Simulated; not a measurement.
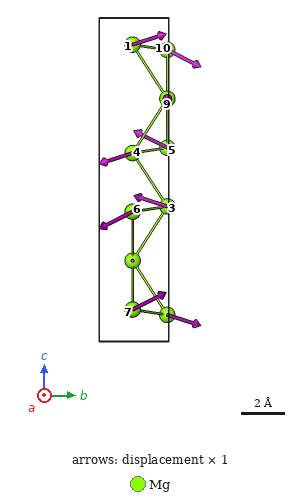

This is a relaxation of a crystal of Mg (built on the database_4 type). The starting structure is drawn; purple arrows show the displacements (the part carried along by the change of the cell is left out), at their true length.

The picture is a ball-and-stick view of the cell of the calculation, seen along the a axis.

Case: structure listed in a database for this formula (P2_1, No. 4).

All numbers below come from DFT PBEsol, scalar-relativistic, plane waves, PAW. Set-up: plane-wave cutoff 420 eV; k-point mesh 8 × 12 × 4; occupations gaussian; smearing width 0.1 eV; no spin polarisation; cell and atoms relaxed; force threshold 0.01 eV/Å; at most 80 steps.

### Describe the change and its energy.

Over 27 accepted moves (30 points after the start) the energy falls by 1.419 eV per cell of the calculation. The largest force component goes from 0.036 to 0.0034 eV/Å. The pressure goes from −0.08 to 0.00 GPa. The line search rejected the trial steps at points 3, 11 of the run, counted from 0. At 1 point the geometry stayed and the basis and grid were re-selected for the new cell (energy shift of 0.4 meV per cell of the calculation at most each time). The largest moves relative to the cell, 2.09 Å, are those of Mg atoms. The volume changes by −9.6 %, with a 5.127 → 4.445 Å (−13.3 %), b 3.242 → 3.217 Å (−0.8 %), c 15.104 → 15.864 Å (+5.0 %), β 90.1° → 90.0°. Among the contacts that change: Mg–Mg 5.829 → 3.170 Å, Mg–Mg 5.795 → 3.169 Å, Mg–Mg 5.604 → 3.174 Å, Mg–Mg 4.731 → 3.173 Å. The space group (tolerance 0.01 Å) goes from P2_1 (No. 4) to Immm (No. 71).

Cost: the PBEsol cell relaxation behind this (10 atoms in its input) needed 8.9 min on 4 threads (processor not recorded). The program was a development build.
